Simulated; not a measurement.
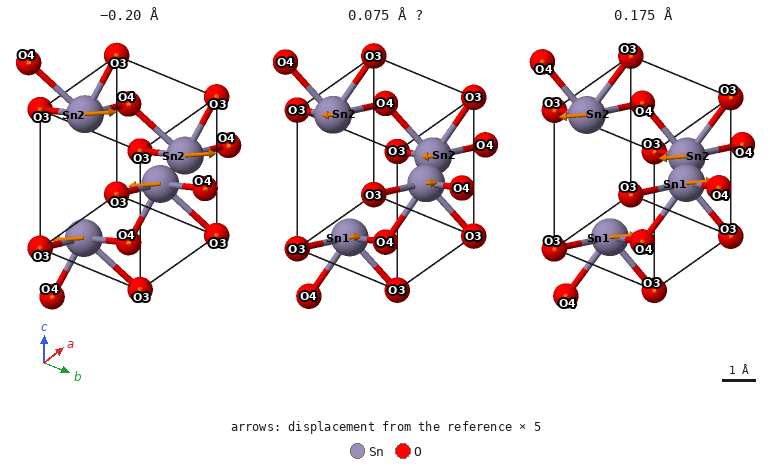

Crystalline SnO (P4/nmm): a normal mode at the zone centre (one arbitrary combination within a set of 2 degenerate modes) is frozen in with the cell fixed, the amplitude being the largest displacement of an atom. The picture is a ball-and-stick view of the cell of the calculation, seen from a free direction. Orange arrows: displacements from the reference.

These are results of DFT PBE, scalar-relativistic, plane waves, PAW, not measurements. (plane-wave cutoff 420 eV; k-point mesh 10 × 10 × 8; occupations gaussian; smearing width 0.05 eV; no spin polarisation). Energies (free energies at the smearing named) are counted from the relaxed crystal.

```json
{"largest displacement (Å)": "−0.200", "ΔE (meV/cell)": "194.4"}
{"largest displacement (Å)": "−0.100", "ΔE (meV/cell)": "48.0"}
{"largest displacement (Å)": "0.000", "ΔE (meV/cell)": "0.0"}
{"largest displacement (Å)": "0.025", "ΔE (meV/cell)": "3.0"}
{"largest displacement (Å)": "0.050", "ΔE (meV/cell)": "12.0"}
{"largest displacement (Å)": "0.075", "ΔE (meV/cell)": "?"}
{"largest displacement (Å)": "0.125", "ΔE (meV/cell)": "75.2"}
{"largest displacement (Å)": "0.150", "ΔE (meV/cell)": "108.6"}
{"largest displacement (Å)": "0.175", "ΔE (meV/cell)": "148.3"}
```

### Fill in the missing row.

A straight line between the two neighbours gives 33.1 meV/cell. A cubic through the four nearest rows (0.025, 0.050, 0.125, 0.150) gives, with Lagrange weights, (−0.3000)(3.0) + (1.0000)(12.0) + (0.5000)(75.2) + (−0.2000)(108.6) = 27.0 meV/cell. The calculation gives 26.9 meV/cell, so the cubic is 0.1 meV/cell too high and the straight line 6.2 meV/cell too high, as the curve bends upwards here.

The whole profile:

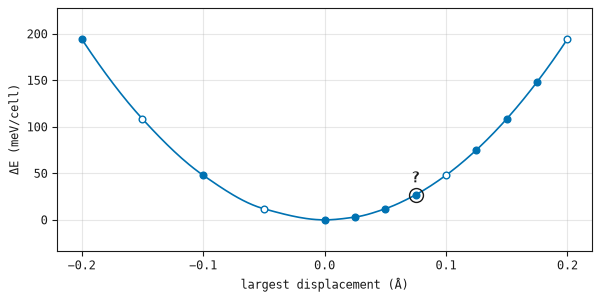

Limits of the set-up: without a dispersion correction the spacing of layers or molecules that only dispersion holds together is unreliable.

Wall-clock times, where recorded: PBE single point (9 runs, 4 atoms), 13 to 30 s each; PBE phonon run, 2.6 min. They ran on 2 threads of Intel Xeon at 2.5 GHz (Skylake/Cascade Lake). Launch command: `dft run input.yaml --threads 2 --pin off --max-ram 5120MiB --backend cpu --events-out ev --progress --plain --runs-dir out`. The times give a sense of scale, and aren't a controlled comparison. The hosts were shared with other jobs. The program was a development build.
